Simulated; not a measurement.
## Molecular dynamics, with input and output: MoS2 (part 3 of 3)

MoS2 (P1, 24 atoms in the cell); DFT PBE, scalar-relativistic, plane waves, PAW, PAW set soft_1, no spin polarisation; cutoff 420 eV, 2×2×1 k-mesh, Fermi–Dirac smearing of 0.36 eV. The structure derives from an entry of the Crystallography Open Database. It belongs to a series of runs on one base structure; here: dynamics from the last frame of the run before.

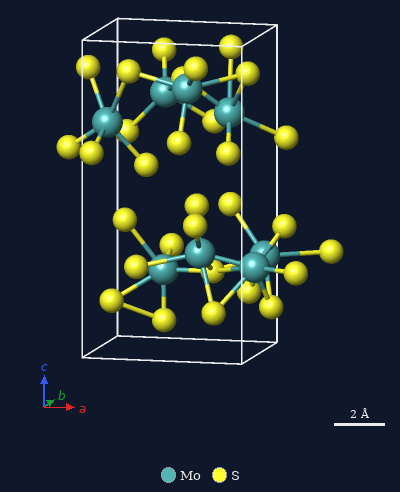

*The geometry at step 225 of the log (ball-and-stick view of the cell of the calculation, seen slightly off an axis; bonded neighbours outside the cell are drawn too).*

## Trajectory as extended XYZ, continued
```
24
Lattice="-3.3002 -5.7162 0.0000 4.9503 -2.8581 0.0000 0.0000 0.0000 12.8866" Properties=species:S:1:pos:R:3:forces:R:3 step=112 time_fs=168.0 energy=-54084.85507 temperature=2870.0
Mo   -0.9465   -4.2089    4.1107   -1.3957   0.1882   0.0623
Mo    3.3641   -4.0295    9.5886   -2.0210  -0.2987   0.4343
S     2.0291   -3.0946    7.5115    0.2264  -1.1495  -0.0992
S     0.7222   -5.5493    3.1205   -0.1776   1.7042  -0.2255
S     1.0307   -4.4199   10.6025    1.0945   0.2157   0.2081
S     0.3522   -5.0208    5.6964    0.5026   0.1717   1.3582
Mo    2.5201   -4.2217    2.9161    1.0345  -0.6963  -0.7254
Mo    2.0259   -1.3032    8.7342   -1.5801  -0.3001   2.1074
S     4.9999   -2.8559    8.5396    0.5305  -0.5690  -0.1601
S    -1.2903   -4.9927    1.8250   -2.2265  -0.0582   0.3427
S     2.5750   -4.7108   13.3939   -0.2741  -0.0465  -0.1402
S    -0.2748   -2.1774    3.2170    0.3912   0.7988  -0.0033
Mo    1.7879   -1.1492    3.4586   -0.2472  -0.1790  -2.1957
Mo    4.7401   -0.9708   10.1207   -3.4247   0.7830  -0.6221
S     3.3282    0.1959    8.0000    1.3795   0.4309  -0.6234
S     2.7453   -2.5457    1.3324    0.4962   1.4992   0.9536
S     2.2662   -1.3133   11.1798    0.5073  -0.3008  -0.9061
S     2.9113   -2.7430    4.6175    0.5258   0.1359   1.2034
Mo    1.3919   -7.5228    3.1568    1.0336  -3.3766   0.9639
Mo   -1.4678   -4.6826   10.9890    2.5056  -0.3523  -0.6960
S     3.3458   -6.2369    8.8604    0.3682   0.3693  -0.9912
S    -3.9447   -8.2217   -1.6502    0.6304   1.9367   1.1881
S     1.9073   -6.7593   12.4474   -0.3656  -0.6625   0.5569
S    -2.7874   -4.3418    5.6164    0.4863  -0.2440  -1.9907
24
Lattice="-3.3002 -5.7162 0.0000 4.9503 -2.8581 0.0000 0.0000 0.0000 12.8866" Properties=species:S:1:pos:R:3:forces:R:3 step=150 time_fs=225.0 energy=-54082.31977 temperature=2036.1
Mo   -0.9126   -4.0454    4.1635    2.5189  -2.5410  -1.5828
Mo    3.3966   -4.1919    9.5138    0.3754  -1.1150   2.0104
S     2.2368   -3.2245    7.9046   -1.6146   1.2932  -1.9540
S     0.6977   -5.3466    2.6388   -0.3922  -1.2054   0.5153
S     1.2192   -4.3845   10.4768    0.2681   0.0831   1.1384
S     0.5165   -4.9110    5.7572    0.6351  -0.0306  -0.4978
Mo    2.7273   -4.1751    3.0373   -1.0259   0.0779  -0.6842
Mo    1.7644   -1.1870    8.8395    3.1637  -0.7583   0.9439
S     4.9890   -2.7398    8.6618   -0.1920   0.8389  -1.0550
S    -2.2081   -5.6270    1.6596    2.5664  -1.7238  -1.2234
S     2.9503   -4.7980   13.6111   -0.3041   0.2654   0.1265
S    -0.1708   -2.1158    3.4377    2.4214   0.5802  -0.1722
Mo    2.0731   -1.4360    3.2935    0.4594   0.3018  -0.5578
Mo    4.5556   -0.9338   10.0423    0.5520   1.0382   0.2779
S     3.6440    0.1953    8.0787   -1.8918  -1.0074  -0.2893
S     3.2412   -2.4294    1.3523   -1.2454  -0.1371   1.8225
S     2.4871   -1.2751   11.0987   -0.6323   0.4119   0.2641
S     3.4637   -2.8421    4.8969   -2.2793   0.0739   1.2295
Mo    1.4766   -7.8257    3.2462   -0.7393   2.8204   0.9241
Mo   -1.5577   -4.5299   11.1731    0.7926  -0.0440  -1.2722
S     3.7236   -5.9511    8.3111   -0.0770  -0.7528  -0.0640
S    -3.6734   -8.2685   -1.3382   -0.8347   0.4292   0.1481
S     2.1081   -7.1228   12.9892    0.6409   0.9147  -1.8848
S    -2.2605   -4.1575    5.7170   -3.1653   0.1866   1.8368
24
Lattice="-3.3002 -5.7162 0.0000 4.9503 -2.8581 0.0000 0.0000 0.0000 12.8866" Properties=species:S:1:pos:R:3:forces:R:3 step=188 time_fs=282.0 energy=-54081.74731 temperature=2103.3
Mo   -0.8937   -4.3864    4.3691   -0.9089   1.2850  -1.6306
Mo    3.2365   -4.6694    9.9708   -0.7450   2.9371  -3.2327
S     1.9255   -2.9093    7.4775    0.0755  -2.3803  -1.0774
S     0.8615   -5.6573    2.8122    0.9213  -0.0615   0.2740
S     1.0629   -4.2914   10.6984    0.2165  -0.1377  -0.0009
S     0.4409   -4.9989    5.8168    1.1888  -0.0925   0.9893
Mo    2.8599   -4.0209    3.0712   -0.6558  -1.9846  -1.6998
Mo    1.8234   -1.4551    8.9268   -1.2061   3.0373   1.3910
S     4.9837   -2.9967    8.0574    0.2904  -0.0711   1.9215
S    -1.8275   -5.8457    1.7573   -0.2190   1.5757  -1.5225
S     3.2477   -4.3994   13.4067   -0.6877   0.0436   1.2177
S     0.0275   -2.0950    3.4850   -1.3209  -1.7594   0.6131
Mo    2.1734   -1.3998    3.4770    0.5738   1.1622  -0.5823
Mo    4.5693   -0.6979    9.7802   -0.3316  -1.7050   0.1775
S     3.2892    0.0037    7.9158    0.1250  -0.3558   1.2724
S     3.6651   -2.4934    1.3227   -1.4953   0.1697  -0.3348
S     2.5115   -1.2048   11.2972    0.2831   0.6968  -1.4003
S     3.0706   -2.8280    4.9996    1.0965  -0.0929   1.7312
Mo    1.5354   -8.0036    3.2741    0.6347   0.9966   1.9379
Mo   -1.3680   -4.3376   11.0774    0.2464  -0.1837  -0.1730
S     3.7685   -5.9061    8.2343   -0.7061  -0.7779   0.3564
S    -3.6338   -7.9507   -1.3711    1.5313  -0.3133   1.8832
S     2.0580   -6.5885   12.5855    0.4063  -0.9066  -0.7783
S    -2.5516   -3.7417    5.8329    0.6867  -1.0817  -1.3326
24
Lattice="-3.3002 -5.7162 0.0000 4.9503 -2.8581 0.0000 0.0000 0.0000 12.8866" Properties=species:S:1:pos:R:3:forces:R:3 step=225 time_fs=337.5 energy=-54083.57839 temperature=2427.0
Mo   -0.6028   -4.7396    4.1203    0.2367   3.9640  -0.4542
Mo    3.2101   -4.3650   10.1030    0.7585   0.4076  -2.4706
S     1.6828   -3.1443    7.4328    0.2158   0.3506   2.1746
S     1.5313   -5.8621    3.0260   -1.9834   0.4618   0.2716
S     1.0113   -4.4954   10.9885    2.8973  -0.3415  -0.8453
S     0.6554   -4.9574    5.8574    0.9326  -0.2805   1.0761
Mo    2.9574   -4.2169    2.9473    0.4808   1.3306   2.7087
Mo    1.6471   -1.5100    9.2380   -1.3376  -1.9711   0.1219
S     4.8205   -3.2126    8.3155   -1.2069   0.3407   1.3177
S    -1.6188   -5.0194    1.8308   -0.0813  -0.5626   0.5359
S     3.0300   -4.2568   13.7672    0.1532  -0.6568  -3.6621
S     0.0584   -2.2715    3.5779   -0.8455   0.2469   0.0094
Mo    2.0776   -1.1208    3.5586   -1.1514  -2.6330  -0.0135
Mo    4.6723   -0.7963    9.4583   -3.7382  -0.8621   3.8342
S     2.9958   -0.2814    8.0779    0.8147   1.3564  -1.7987
S     2.9746   -2.0611    1.7697    1.5491  -0.4191  -1.2169
S     2.5312   -0.9588   11.3648   -0.5273  -0.0808  -0.5480
S     3.0641   -2.6391    5.0155   -0.6176  -0.9660   0.6092
Mo    1.5631   -8.0391    3.5513    1.4574   0.7689  -0.0405
Mo   -1.1514   -4.0526   10.9225   -0.9290   0.0306   2.4088
S     3.3675   -6.4479    8.8041    3.4188   1.6056  -2.6883
S    -3.2289   -7.6779   -1.3606   -1.7333   0.1116  -0.2820
S     1.7034   -6.6828   12.0676    1.3017  -0.9711  -0.6371
S    -2.3660   -4.0396    5.5423   -0.0651  -1.2304  -0.4106
24
Lattice="-3.3002 -5.7162 0.0000 4.9503 -2.8581 0.0000 0.0000 0.0000 12.8866" Properties=species:S:1:pos:R:3:forces:R:3 step=262 time_fs=393.0 energy=-54084.96588 temperature=2610.4
Mo   -0.3960   -4.4786    3.9319   -0.7200  -3.0864   2.3736
Mo    3.1857   -4.0870    9.8838    1.0776   0.1131  -1.1190
S     1.6593   -3.6510    8.1194    0.1068   1.6590   0.4225
S     1.2620   -5.7233    3.0017    0.1303   1.8526  -0.1771
S     1.2971   -4.4256   11.0697   -1.0953  -0.6524   0.3478
S     0.7797   -5.1032    6.0743   -0.4431  -0.0028  -1.0960
Mo    2.9346   -3.9840    3.0149   -1.6182   0.5901  -0.8812
Mo    1.3851   -1.4805    9.1756   -0.9063  -0.5082  -1.8348
S     4.6014   -2.6929    8.3000    0.3969  -2.1210   0.3860
S    -1.9376   -4.7799    1.9123    1.6635  -1.4415   1.0167
S     2.4467   -4.2352   13.5475    0.3475   0.5420   1.1188
S    -0.2637   -2.3449    3.6697    0.8841   1.6980  -0.3279
Mo    1.7707   -1.2626    3.5132    1.2197  -0.1871   0.2242
Mo    4.3380   -0.9345    9.6379    0.7975   1.3475   1.2369
S     2.6728   -0.0885    7.7106    0.9204  -0.9261   1.3633
S     2.9467   -2.0227    1.6668   -0.1482  -0.5305   0.1458
S     2.4617   -0.8756   11.0078   -0.0720   0.5777   1.3697
S     2.7626   -3.0204    5.1960   -0.0189   1.3910  -1.3846
Mo    1.6520   -7.7725    3.7826   -2.6849  -1.1511   0.3527
Mo   -1.0191   -3.9177   11.2281   -1.5371  -0.5678  -2.3372
S     3.7419   -6.0796    8.7904   -0.8421  -0.3201   1.5865
S    -3.5349   -7.5965   -1.1918   -0.1193   0.8342   0.1947
S     1.7138   -7.4823   11.9925    1.4298   0.7112  -1.3411
S    -2.4019   -5.2250    5.8141    1.2313   0.1786  -1.6404
24
Lattice="-3.3002 -5.7162 0.0000 4.9503 -2.8581 0.0000 0.0000 0.0000 12.8866" Properties=species:S:1:pos:R:3:forces:R:3 step=300 time_fs=450.0 energy=-54084.08062 temperature=2235.5
Mo   -0.8045   -4.4751    4.2909    2.8290   1.8949  -2.2404
Mo    3.1963   -3.8746    9.6991    0.5736  -0.1133   0.3453
S     1.5829   -3.6776    8.0919    0.4065   1.5532  -0.1129
S     1.0044   -5.5925    2.5485    0.6420   0.2912   1.5901
S     1.2570   -4.4882   11.0624   -0.4433   0.1457   0.0074
S     0.7819   -5.3182    5.6062    1.5931  -0.5120   0.2808
Mo    2.6249   -3.7341    3.2334   -2.4469  -1.6815  -3.3523
Mo    1.0716   -1.5141    9.0147    0.8589   0.5099   0.4841
S     4.6421   -2.4330    8.1562    0.8887  -3.4454  -0.1672
S    -1.6690   -5.1129    2.2324   -1.4650   1.2973  -0.6694
S     2.0726   -3.7404   13.6341    0.6512   0.9102   0.9962
S    -0.6215   -1.9896    3.8452    2.7946  -2.3536   0.4499
Mo    1.7574   -1.3846    3.4785   -1.3438   1.7648  -2.0502
Mo    4.4786   -0.9469    9.8349    0.5320   0.4956   2.2462
S     3.1834   -0.2527    8.1269   -2.5808   0.5216  -0.7085
S     3.2505   -1.9788    1.4058   -1.0362  -1.3596   1.1915
S     2.1669   -0.7071   11.0675    0.8141  -1.1899  -1.0103
S     2.1877   -2.7160    5.1678    1.5236  -1.1154   2.4423
Mo    1.4212   -7.7686    3.7486   -0.4041   0.6940  -0.0772
Mo   -1.1266   -3.8775   11.2243    2.1885   0.7644   0.2892
S     3.7904   -6.1475    9.1364   -0.8548   1.1182  -2.2525
S    -3.9570   -7.5511   -0.7851   -0.2866  -0.0730  -0.2861
S     1.9448   -7.5466   11.8807   -2.2270  -0.3859   1.2307
S    -1.9446   -5.8870    5.4500   -3.2073   0.2684   1.3734
```

This output came from the following input.

## The input
```yaml
accuracy: low
crystal:
  lattice:
    - [-3.300222, -5.716152, 0.0]
    - [4.950333, -2.858076, 0.0]
    - [0.0, 0.0, 12.886582]
  atoms:
    - { symbol: Mo, position: [0.66406532, 0.18942552, 0.30649336] }
    - { symbol: Mo, position: [0.33401324, 0.81903837, 0.75030286] }
    - { symbol: S, position: [0.29293315, 0.54503454, 0.57494323] }
    - { symbol: S, position: [0.60034006, 0.7295632, 0.17997171] }
    - { symbol: S, position: [0.45402401, 0.46989453, 0.82053938] }
    - { symbol: S, position: [0.71803956, 0.53562452, 0.37823211] }
    - { symbol: Mo, position: [0.2646679, 0.75044595, 0.15435277] }
    - { symbol: Mo, position: [0.11000656, 0.31875775, 0.69075824] }
    - { symbol: S, position: [0.03787993, 0.95913833, 0.71394673] }
    - { symbol: S, position: [0.79345467, 0.04839445, 0.15405598] }
    - { symbol: S, position: [0.24594162, 0.64010563, 0.98600027] }
    - { symbol: S, position: [0.34048217, 0.1369142, 0.25406942] }
    - { symbol: Mo, position: [0.03227794, 0.34144024, 0.28896409] }
    - { symbol: Mo, position: [-0.25524873, 0.66053686, 0.75661364] }
    - { symbol: S, position: [-0.16913256, 0.37160309, 0.59422293] }
    - { symbol: S, position: [-0.09849505, 0.53630929, 0.14546975] }
    - { symbol: S, position: [0.00466239, 0.40191503, 0.84472713] }
    - { symbol: S, position: [0.22145884, 0.63810396, 0.37085263] }
    - { symbol: Mo, position: [0.89132087, 0.81273657, 0.28575021] }
    - { symbol: Mo, position: [0.66705111, 0.1535778, 0.76522789] }
    - { symbol: S, position: [0.53062044, 0.91383433, 0.61950551] }
    - { symbol: S, position: [1.24214812, -0.01620108, 0.01332298] }
    - { symbol: S, position: [0.77723623, 0.86281864, 0.91695706] }
    - { symbol: S, position: [0.88185006, 0.08939984, 0.43778297] }
basis:
  ecutwfc: 420.0
kpoints:
  mp_grid: { grid: [2, 2, 1] }
hamiltonian:
  xc: pbe
  pseudopotentials: { kind: paw, paw: { folder: soft_1 } }
scf:
  occupations: { method: fermi_dirac, width: 0.36 }
  lower_state_search: "off"
md:
  timestep: 1.5
  n_steps: 300
  ensemble: nvt_langevin
  temperature: 2520.0
  initial_velocities: maxwell_boltzmann
  seed: 185458
  friction: 0.01
```

Launched with:
```bash
dft run input.yaml --threads 2 --pin off --max-ram 5120MiB --backend cpu --events-out ev --progress --plain --runs-dir out
```

## Summary

| quantity | value |
| --- | --- |
| outcome | finished |
| mean temperature over the second half | 2223 K |
| trajectory | 300 steps, 450 fs |
| ensemble | nvt_langevin |
| temperature in the input | 2520.0 K |
| time step | 1.5 fs |
| space group of the start (tolerance 0.01 Å) | P1 (1) |
| electrons treated | 208 |
| potential energy (free energy of the electrons) (last step) | −54084.0806 eV |
| Fermi energy (last step) | 9.215 eV |
| largest force (length of the vector) (last step) | 4.478 eV/Å |
| hardware | 2 threads of Arm Neoverse V1, 24 GiB of memory available, shared host |
| wall time | 39 min (CPU time 77 min) |
| peak memory | 1.2 GiB |

## Remarks

The input asks for low accuracy. The k-point mesh may be coarse for a cell of this size, so the results may not be converged. So short a trajectory is not equilibrated. The logged temperature at the start can lie below the typed one, since it is counted over all degrees of freedom.
